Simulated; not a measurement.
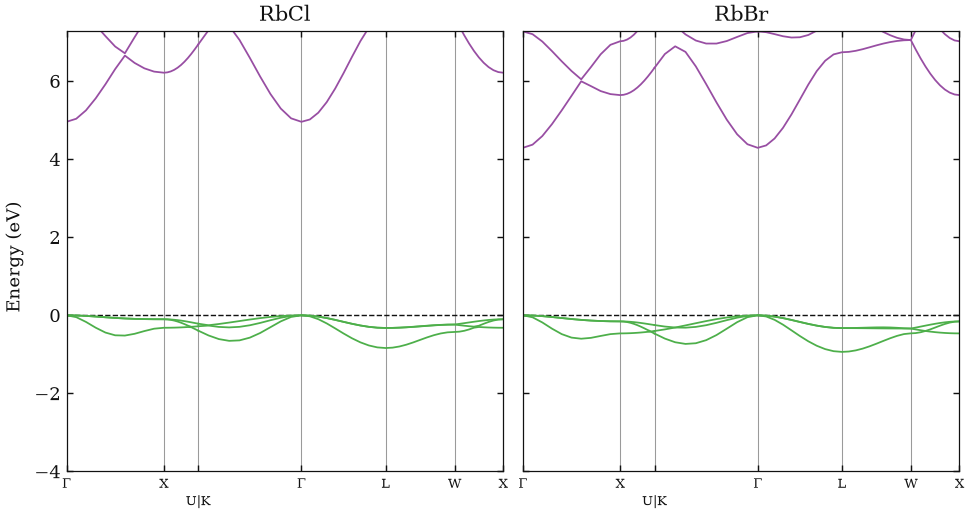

Band structures of two compounds with space group Fm-3m and 2 atoms in the cell that differ in one element, each in its own cell. Zero is the valence-band top, or the Fermi level for a metal. Method: DFT, PBE, plane waves, PAW, no spin polarisation.

Question: What does putting Br in place of Cl do to the gap?

Answer: Gaps along the path: RbCl 4.96 eV (direct), at 36.1 Å³ per atom; RbBr 4.29 eV (direct), at 41.5 Å³ per atom. Going from Cl to the heavier Br narrows the gap by 0.67 eV.

Cost: of two timed runs behind this (PBE band structure; inputs of 2 atoms), the shorter needed 1 s of wall time and the longer 1.4 s, on 2 threads (processor not recorded). The program was a development build.
